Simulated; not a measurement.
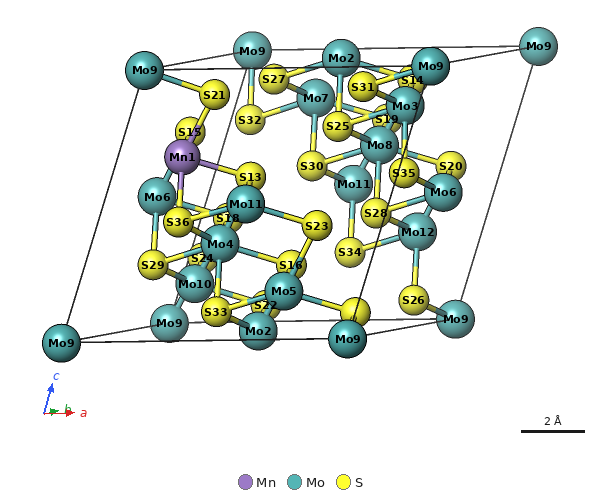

**Figure 1.** The starting structure (ball-and-stick view of the cell of the calculation, seen at an oblique angle; atoms are numbered from 1 in the order of the input). An atom can appear more than once, as a periodic image.

**MnMo₁₁S₂₄ (charge +1): geometry relaxation (part 1 of 3)**

- system: MnMo₁₁S₂₄ (defect cell, 36 atoms in the cell, total charge +1)
- method: DFT PBE+D3(BJ), scalar-relativistic, plane waves, PAW, spin-polarised

The structure derives from a Materials Project entry. It belongs to a series of runs on one base structure; here: Mn on a Mo site (a), charge +1, atoms relaxed at the host's cell, started again with a moment of 2 μB. Figures and captions count atoms from 1; the log counts them from 0 in places.

## Output
```
Warning: at least one further symmetry operation maps every atom of the structure, as the run holds it, onto an atom to within 3.17e-5 (fractional), and is not used: no operation is sought that the atoms, as the run holds them, miss by more than 2.00e-5, twice crystal.symmetry.tolerance (1.0e-5). The run uses 1 unitary operations. The run imposes no operation that its atoms and lattice do not hold. Figures that only the operations left out would make equal are not made equal, and some can differ by far more than the structure misses those operations by: interpolated phonon frequencies and what the tetrahedron methods give by atom among them (crystal.symmetry.tolerance lists what is known). If the more symmetric structure is meant (of a frozen-density pass: in the run whose state it reads), write the positions to more decimals or symmetrise them. If the atoms are displaced on purpose, the operation is rightly left out
Engine: dft, aarch64-unknown-linux-gnu
Pseudopotentials: kind: paw
Pseudopotential: Mn, paw, valence charge 15, recommended cutoff 420 eV (normal), Mn.paw
Pseudopotential: Mo, paw, valence charge 14, recommended cutoff 420 eV (normal), Mo.paw
Pseudopotential: S, paw, valence charge 6, recommended cutoff 420 eV (normal), S.paw
Functional definition: PBE
  parameter kappa = 0.804
  parameter beta = 0.06672455060314922
  exchange = pbe_x(kappa = kappa, mu = beta*pi^2/3)
  correlation = pbe_c(beta = beta)
Crystal: 36 atoms, lattice volume = 685.460 Å³
Basis set: ecut = 420 eV, 13409 PW (Γ), exchange–correlation on 128×128×128 points (8 copies of the dense FFT grid, shifted against one another)
Bands: 193, of which v1, the nominal top of the filled ones, is band 156 counted from 1 (155 counted from 0)
Symmetry: 1 space group operations
Space group: P1 (ITA 1), of the structure as read, at distance tolerance 8.8e-5 Å
Magnetic group: BNS 1.1 (UNI 1), of the structure as read, at distance tolerance 8.8e-5 Å
k-points: 4 of 8 (time reversal used)
Non-local potential: Mn, projectors of the file, l = 0: 3, l = 1: 2, l = 2: 3, l = 3: 1
Non-local potential: Mo, projectors of the file, l = 0: 3, l = 1: 2, l = 2: 2, l = 3: 1
Non-local potential: S, projectors of the file, l = 0: 2, l = 1: 2, l = 2: 2
PAW form: soft (Blöchl's): semilocal exchange-correlation on the pseudo side does not see the compensation charge
PAW one-centre angular grid: Mn, 590 points (default); XC on 64 Gauss nodes
PAW one-centre angular grid: Mo, 590 points (default); XC on 64 Gauss nodes
PAW one-centre angular grid: S, 110 points (default); XC on 64 Gauss nodes
Initial density: superposition of atomic densities (chi_scale 0.1, normalization cell, long waves kept (reshape's long-wave potential 0.31 eV rms))
Starting moments: Σ|m| = 2 μB on 1 of 36 sites
Initial wavefunctions: pseudopotential atomic-orbital guess
Functional: x = pbe(κ = 0.804, μ = 0.2195149727645171), c = pbe(β = 0.06672455060314922)
SCF iter   1: F=—  HF=-80133.716136 eV  |F-HF|=—  |Δ(HF+E_count)|=         —  Δρ=6.35e-2 (↑6.35e-2 ↓5.37e-2)  dr2=1.95e2  dr2_m=5.34e-1  M=2.929 μB ∫|m|=3.299 μB  β_m=0.30  ethr=3.10e-3  ⟨swp⟩=6.2  Hψ=6143  notcnv=0
Mixer restart at iter 1: flushing history
preconditioner: auto → Resta (q_TF=auto, 2.393 Å⁻¹)  ε∞=7.2  [insulator: Δε(μ)=0.032 eV  Ē_g=8.403 eV  σ=0.010 eV  W_gap=0.70  n_scr=160 (ndim 8)  ℏωp=20.8 eV  f_vac=0.057  D(μ)=45.65/eV (n_scr^D=468)  ε∞_Penn≈7.2]
spin=Collinear: Resta preconditioning applied to the charge; magnetization (m = ρ↑ − ρ↓) channel mixes plain (no charge-response kernel on spin).
SCF iter   2: F=—  HF=-80123.011150 eV  |F-HF|=—  |Δ(HF+E_count)|=    1.07e1  Δρ=2.52e-2 (↑2.52e-2 ↓1.96e-2)  dr2=1.56e1  dr2_m=4.60e-1  M=0.000 μB ∫|m|=2.967 μB  β_m=0.32  ethr=3.10e-3  ⟨swp⟩=4.0  Hψ=3360  notcnv=0  defer=258
SCF iter   3: F=—  HF=-80119.650925 eV  |F-HF|=—  |Δ(HF+E_count)|=    3.36e0  Δρ=1.36e-2 (↑1.32e-2 ↓1.36e-2)  dr2=8.05e0  dr2_m=2.13e-1  M=0.000 μB ∫|m|=2.881 μB  β_m=0.46  ethr=3.10e-3  ⟨swp⟩=3.0  Hψ=2993  notcnv=0  defer=253
SCF iter   4: F=—  HF=-80118.176117 eV  |F-HF|=—  |Δ(HF+E_count)|=    1.47e0  Δρ=9.77e-3 (↑9.77e-3 ↓5.38e-3)  dr2=1.20e0  dr2_m=1.24e-1  M=0.000 μB ∫|m|=2.557 μB  β_m=0.49  ethr=2.58e-3  ⟨swp⟩=3.5  Hψ=2306  notcnv=0  defer=253
SCF iter   5: F=—  HF=-80117.956048 eV  |F-HF|=—  |Δ(HF+E_count)|=   2.20e-1  Δρ=5.54e-3 (↑5.54e-3 ↓1.76e-3)  dr2=3.31e-1  dr2_m=4.97e-2  M=0.000 μB ∫|m|=2.309 μB  β_m=0.74  ethr=3.85e-4  ⟨swp⟩=4.8  Hψ=3002  notcnv=0  defer=256
SCF iter   6: F=—  HF=-80118.103677 eV  |F-HF|=—  |Δ(HF+E_count)|=   1.48e-1  Δρ=2.20e-3 (↑1.57e-3 ↓2.20e-3)  dr2=3.03e-2  dr2_m=1.98e-2  M=0.000 μB ∫|m|=1.924 μB  β_m=0.87  ethr=1.06e-4  ⟨swp⟩=5.1  Hψ=2908  notcnv=0  defer=256
SCF iter   7: F=—  HF=-80118.176657 eV  |F-HF|=—  |Δ(HF+E_count)|=         —  Δρ=5.38e-3 (↑5.20e-3 ↓5.38e-3)  dr2=4.99e-2  dr2_m=1.72e-1  M=0.000 μB ∫|m|=1.233 μB  β_m=0.87  ethr=9.70e-6  ⟨swp⟩=5.6  Hψ=2788  notcnv=0  defer=250
Mixer restart at iter 7: flushing history
SCF iter   8: F=—  HF=-80118.198695 eV  |F-HF|=—  |Δ(HF+E_count)|=   2.20e-2  Δρ=4.09e-3 (↑3.20e-3 ↓4.09e-3)  dr2=2.17e-1  dr2_m=6.58e-2  M=0.000 μB ∫|m|=0.865 μB  β_m=0.94  ethr=9.70e-6  ⟨swp⟩=5.0  Hψ=2806  notcnv=0  defer=250
SCF iter   9: F=—  HF=-80118.282810 eV  |F-HF|=—  |Δ(HF+E_count)|=   8.41e-2  Δρ=4.80e-3 (↑4.80e-3 ↓3.71e-3)  dr2=1.00e0  dr2_m=2.88e-2  M=0.000 μB ∫|m|=0.609 μB  β_m=0.30  ethr=9.70e-6  ⟨swp⟩=6.2  Hψ=3400  notcnv=0  defer=250  recentre
SCF iter  10: F=—  HF=-80118.180719 eV  |F-HF|=—  |Δ(HF+E_count)|=   1.02e-1  Δρ=2.24e-3 (↑2.09e-3 ↓2.24e-3)  dr2=7.18e-4  dr2_m=2.94e-2  M=0.000 μB ∫|m|=0.599 μB  β_m=0.59  ethr=9.70e-6  ⟨swp⟩=4.2  Hψ=3150  notcnv=0  defer=253
SCF iter  11: F=—  HF=-80118.182825 eV  |F-HF|=—  |Δ(HF+E_count)|=   2.11e-3  Δρ=4.26e-4 (↑4.26e-4 ↓1.82e-4)  dr2=3.28e-3  dr2_m=1.75e-4  M=0.000 μB ∫|m|=0.107 μB  β_m=0.60  ethr=2.30e-7  ⟨swp⟩=4.1  Hψ=3806  notcnv=0  defer=253
SCF iter  12: F=—  HF=-80118.183494 eV  |F-HF|=—  |Δ(HF+E_count)|=   6.69e-4  Δρ=1.41e-4 (↑1.41e-4 ↓7.61e-5)  dr2=3.44e-4  dr2_m=4.21e-5  M=0.000 μB ∫|m|=0.056 μB  β_m=0.80  ethr=2.30e-7  ⟨swp⟩=2.4  Hψ=2922  notcnv=0  defer=256
SCF iter  13: F=—  HF=-80118.183634 eV  |F-HF|=—  |Δ(HF+E_count)|=   1.40e-4  Δρ=1.15e-4 (↑1.15e-4 ↓7.46e-5)  dr2=4.08e-4  dr2_m=5.54e-6  M=0.000 μB ∫|m|=0.020 μB  β_m=0.80  ethr=1.10e-7  ⟨swp⟩=2.0  Hψ=2735  notcnv=0  defer=256
SCF iter  14: F=—  HF=-80118.183611 eV  |F-HF|=—  |Δ(HF+E_count)|=   2.22e-5  Δρ=5.62e-5 (↑5.57e-5 ↓5.62e-5)  dr2=1.10e-4  dr2_m=6.36e-7  M=0.000 μB ∫|m|=0.006 μB  β_m=0.70  ethr=1.10e-7  ⟨swp⟩=2.1  Hψ=2833  notcnv=0  defer=256
SCF iter  15: F=—  HF=-80118.183617 eV  |F-HF|=—  |Δ(HF+E_count)|=   6.09e-6  Δρ=2.19e-5 (↑1.69e-5 ↓2.19e-5)  dr2=8.58e-6  dr2_m=1.61e-6  M=0.000 μB ∫|m|=0.010 μB  β_m=0.68  ethr=3.53e-8  ⟨swp⟩=2.0  Hψ=2784  notcnv=0  defer=256
SCF iter  16: F=—  HF=-80118.183619 eV  |F-HF|=—  |Δ(HF+E_count)|=   1.12e-6  Δρ=1.99e-5 (↑1.63e-5 ↓1.99e-5)  dr2=9.38e-6  dr2_m=1.68e-7  M=0.000 μB ∫|m|=0.004 μB  β_m=0.68  ethr=2.75e-9  ⟨swp⟩=2.0  Hψ=2744  notcnv=0  defer=256
SCF iter  17: F=—  HF=-80118.183619 eV  |F-HF|=—  |Δ(HF+E_count)|=   7.99e-7  Δρ=5.41e-6 (↑5.41e-6 ↓4.69e-6)  dr2=1.99e-7  dr2_m=1.39e-7  M=0.000 μB ∫|m|=0.003 μB  β_m=0.84  ethr=2.75e-9  ⟨swp⟩=2.0  Hψ=2792  notcnv=0  defer=256
SCF iter  18: F=-80118.183620 eV  HF=-80118.183620 eV  |F-HF|=3.69e-7  |Δ(HF+E_count)|=   5.42e-7  Δρ=3.08e-6 (↑2.47e-6 ↓3.08e-6)  dr2=4.50e-7  dr2_m=3.12e-9  M=0.000 μB ∫|m|=0.000 μB  ethr=6.37e-11  ⟨swp⟩=14.9  Hψ=13108  notcnv=0
WARN: the starting moments were not kept: the SCF closed with an absolute magnetisation of 3.9e-4 μB, where they sum to 2 μB in size (1 site). That is at most 0.1 of that sum. Measured as dr2_m measures the in/out step, that magnetisation stands 3.4e-9 eV from none, at or under the dr2_threshold of 1.6e-5 eV: it is no larger than a step whose dr2_m would equal this threshold. The system may hold no moment; this SCF shows only that its start led to no more than that. To try another start: raise the starting moments (crystal.atoms[].spin, magnetization.per_species, magnetization.initial_magnetization, or on a non-collinear deck that types none of these the spinor_matrix: blocks that start its atoms; where the total moment is fixed, keep their sum and leave initial_magnetization as it is; typed ones take the place of any that the run laid by itself, positive ones on a crystal's lanthanoids without a Hubbard term where scf.initial_density.shell_occupations: [] is typed) or, if the notice of its spin-set hold's release reads "site moments contracting" or "site moments show no strong build", lengthen the hold (scf.mixing.spin_hold: { on: { confirm: 4 } }). Each may lead to a state that holds a moment. A second SCF, from the converged charge density, with the starting moments and any scf.initial_density.shell_occupations laid on it anew, would have followed, and was not run: the deck does not ask for one (magnetization.retry_lost_moments is false, the default). To let it run, set magnetization.retry_lost_moments: true and run the deck again, where that key's refused combinations let it; where memory then withholds it, that run's warning says so.
SCF 1 converged in 18 iterations: F = -80118.183620 eV  dr2 = 4.50e-7
  greatest PAW one-centre occupation: 1.000 electrons in one spin orbital (limit 2), on the Mn atom at site 0 (counted from 0), in its partial waves of l = 0
relax step   1: F+E_penalty+E_count = -80118.18361958 eV  Δ(F+E_penalty+E_count) = +0.000e0 eV  max|allowed force component| = 4.794e-3 eV/Å  Δτ_max = 0.0000 Å  (18 SCF iters, dr2 threshold 1.56e-5 eV, accepted)
Initial density: handed on by an earlier stage of this run
Starting moments: Σ|m| = 2 μB on 1 of 36 sites; this step starts from the density that it was given
Initial wavefunctions: those handed on with the density
iter 1 solved again at ethr=1.16e-10 eV; its pass at ethr=3.10e-3 eV (dr2=3.61e-7 eV) is discarded
SCF iter   1: F=—  HF=-80118.183620 eV  |F-HF|=—  |Δ(HF+E_count)|=         —  Δρ=2.72e-6 (↑1.88e-6 ↓2.72e-6)  dr2=3.60e-7  dr2_m=4.01e-9  M=0.000 μB ∫|m|=0.000 μB  β_m=0.65  ethr=1.16e-10  ⟨swp⟩=1.0  Hψ=3616  notcnv=0
preconditioner: auto → Resta (q_TF=auto, 2.393 Å⁻¹)  ε∞=8.5  [insulator: Δε(μ)=0.963 eV  Ē_g=7.624 eV  σ=0.010 eV  W_gap=1.00  n_scr=160 (ndim 8)  ℏωp=20.8 eV  f_vac=0.094  D(μ)=0.00/eV (n_scr^D=0)  ε∞_Penn≈8.5]
spin=Collinear: Resta preconditioning applied to the charge; magnetization (m = ρ↑ − ρ↓) channel mixes plain (no charge-response kernel on spin).
SCF iter   2: F=—  HF=-80118.183620 eV  |F-HF|=—  |Δ(HF+E_count)|=   4.07e-8  Δρ=3.02e-6 (↑3.02e-6 ↓2.40e-6)  dr2=5.22e-7  dr2_m=1.57e-9  M=0.000 μB ∫|m|=0.000 μB  β_m=0.30  ethr=1.15e-10  ⟨swp⟩=2.0  Hψ=2172  notcnv=0
SCF iter   3: F=—  HF=-80118.183620 eV  |F-HF|=—  |Δ(HF+E_count)|=   5.49e-8  Δρ=7.43e-7 (↑6.79e-7 ↓7.43e-7)  dr2=1.49e-8  dr2_m=1.96e-9  M=0.000 μB ∫|m|=0.000 μB  β_m=0.65  ethr=1.15e-10  ⟨swp⟩=2.0  Hψ=1760  notcnv=0
SCF iter   4: F=-80118.183620 eV  HF=-80118.183620 eV  |F-HF|=1.63e-8  |Δ(HF+E_count)|=   2.73e-8  Δρ=7.65e-7 (↑7.65e-7 ↓7.41e-7)  dr2=1.82e-8  dr2_m=1.20e-11  M=0.000 μB ∫|m|=0.000 μB  ethr=4.77e-12  ⟨swp⟩=6.0  Hψ=9030  notcnv=0
the starting moments were not kept: the SCF closed with an absolute magnetisation of 2.8e-5 μB, where they sum to 2 μB in size (1 site). That is at most 0.1 of that sum. Measured as dr2_m measures the in/out step, that magnetisation stands 2.1e-11 eV from none, at or under the dr2_threshold of 1.0e-7 eV: it is no larger than a step whose dr2_m would equal this threshold.
SCF 2 converged in 4 iterations: F = -80118.183620 eV  dr2 = 1.82e-8
relax step   2: F+E_penalty+E_count = -80118.18361994 eV  Δ(F+E_penalty+E_count) = -3.643e-7 eV  max|allowed force component| = 4.808e-3 eV/Å  Δτ_max = 0.0000 Å  (4 SCF iters, accepted)
```

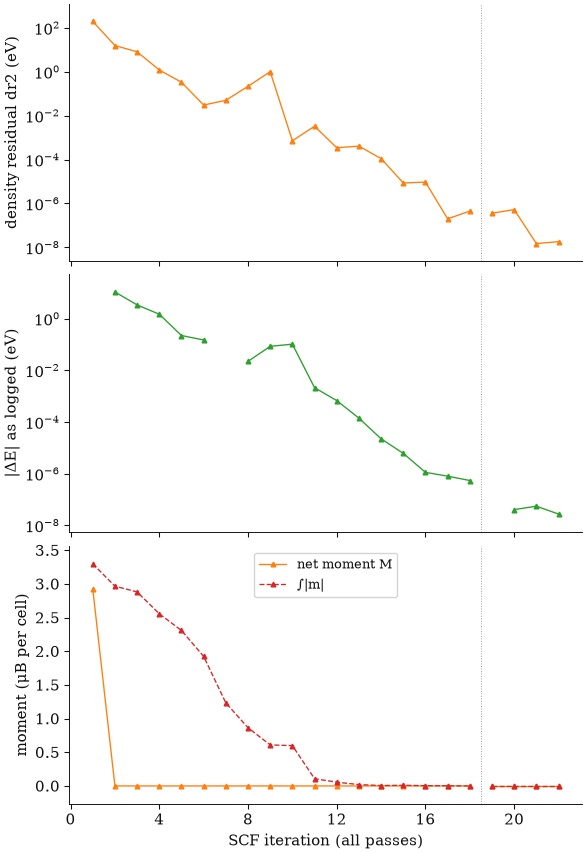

**Figure 2.** Convergence of the self-consistent field: density residual dr2, size of the energy change and magnetic moment against the SCF iteration. The dotted lines part the SCF passes of the relaxation: geometry steps, rejected trials and re-solves on a re-selected basis. The passes take 18 and 4 iterations. The net moment goes from 2.9 to 0.0 μB per cell, and ∫|m| falls to zero.

```
SCF converged after 4 iterations
Magnetization: 0.0000 μB (156.0000 up, 156.0000 down)
Absolute magnetization: 0.0000 μB (∫|ρ↑−ρ↓|, with the PAW one-centre terms)
Spin contamination: 0.0000 ħ² per cell (⟨S²⟩ above its minimum at these occupations)
Per-site moments (μB) at R_I (Å): [(2.52503043671014e-6, 0.9466152430533696), (5.076061262962954e-7, 0.9927702501001764), (-1.2509299223281089e-6, 0.9869759002829569), (-1.2629694577070488e-6, 0.9869502366458041), (1.6874100688278547e-6, 0.9902086097351143), (-1.3038138227736958e-6, 0.9870158933066063), (-1.2414223172219244e-6, 0.9869901545577836), (1.665524197137676e-6, 0.9902233561108237), (-1.259159634859101e-6, 0.986957215558051), (1.57563942981795e-6, 0.9902221198774724), (-1.2121166186815165e-6, 0.9869650646931774), (4.862435490233433e-7, 0.9927746280122328), (1.2061717757910571e-7, 0.9466379373518147), (-1.1814555703526681e-7, 0.9902233561108237), (1.3258111422469987e-7, 0.94665657819926), (-1.1717270095573104e-7, 0.9902103583104753), (4.711061619277279e-8, 0.989824976807305), (7.007654897546298e-8, 0.9898343556680536), (4.288086384063793e-8, 0.989800357706722), (-1.0889416873750481e-7, 0.9910941207179149), (1.2607667486479558e-7, 0.9466152430533696), (-1.0824918551486638e-7, 0.9902221198774724), (-1.209693925837842e-7, 0.9910750450874856), (-1.002292924292525e-7, 0.9910903256841497), (-1.1682518872336956e-7, 0.9910955853784905), (-1.0052807419817965e-7, 0.9902342118817866), (-1.0758350650780186e-7, 0.9910923555648884), (-1.0792485443293169e-7, 0.9902372929034189), (7.13231742728753e-8, 0.9898174266496242), (4.2720834712160575e-8, 0.9898261442473707), (4.654966950907951e-8, 0.9898284385010879), (1.248496214711907e-7, 0.9466639584485219), (-1.1715799017246583e-7, 0.9910963242335379), (-1.2193751461885524e-7, 0.9902086097351143), (1.3228757600207232e-7, 0.9466775803469557), (1.2093651309065717e-7, 0.946643908477146)]
Free energy (F): -80118.183620 eV
Harris-Foulkes:  -80118.183620 eV  (|F-HF|=1.63e-8)
Internal energy: -80118.183620 eV  (E = F + TS)
E sigma→0 (E₀):  -80118.183620 eV
Fermi energy:    9.609399 eV
--- Per-component energies (eV) ---
  E_band       = -2366.922435
  E_kinetic    = 7723.652059
  E_local      = -29506.897206  (includes V_loc(G=0)·N_el)
  E_nonlocal   = 2482.149435
  E_hartree    = 11844.302213
  E_xc         = -4463.419884
  E_vxc        = -4764.969230  (∫ρ·V_xc dr)
  E_paw        = -50913.124497  (= ΣΔE_a)
  E_vpaw       = -1989.463957  (= ΣTr[D̂ρ^β])
  E_aug_tail   = 0.000431  (compensation charges beyond the density's cutoff)
  E_ewald      = -17270.910212
  E_disp       = -13.935959  (pairwise vdW)
  E_smearing   = -0.000000  (= −TS)
  E_closure    = 0.000000  (closes the sum)
  E_deformation_potential = 15.822503  (in the stress; not in F)
  Σ components = -80118.183620   (vs F -80118.183620, Δ=0.00e0)
```

Cost: the PBE+D3(BJ) relaxation behind this (36 atoms in its input) took 2.8 min on 4 threads of Arm Neoverse V2, with a peak memory of 2.9 GiB. The command was `dft run input.yaml --threads 4 --pin off --max-ram 10240MiB --backend cpu --events-out ev --progress --plain --runs-dir out`. The machine was shared with other jobs. The program was a development build.
